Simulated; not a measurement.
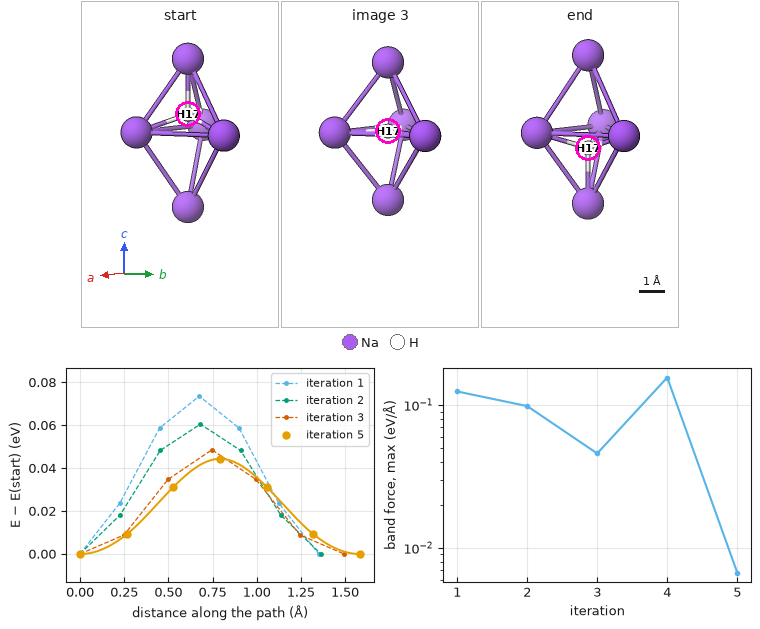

A nudged-elastic-band calculation for a defect cell of composition Na₁₆H (17 atoms in the cell). Images are numbered from 0 (start) to 6 (end). The plot follows the band through its iterations. The picture is a ball-and-stick view of the atoms within 4.3 Å of the middle of the path, seen from a free direction. The moving atom is ringed, with any periodic copies. Bonds to atoms that aren't drawn are left out.

Computed with DFT PBE, scalar-relativistic, plane waves, PAW. Set-up: plane-wave cutoff 420 eV; k-point mesh 4 × 4 × 2; Gaussian smearing 0.1 eV; 5 movable images; climbing image.

**Did the band converge, and can the barrier be trusted?**

The run is converged, with reservations. The band converged in 5 iterations. The largest component of the band force went from 0.12 to 0.0067 eV/Å. The climbing image converged on the top of the path. Its curvatures weren't checked. The first iteration put the highest image at 0.074 eV. The barrier is about 0.044 eV in both directions, with image 3 at the top; the ends have the same energy.

Limits of the set-up: the periodic images lie only 7.5 Å apart, so the values are limited by the cell's size.

Cost: 7.3 min on 4 threads of AMD EPYC 7B13 (Zen 3) (shared host), peak memory 4.6 GiB.
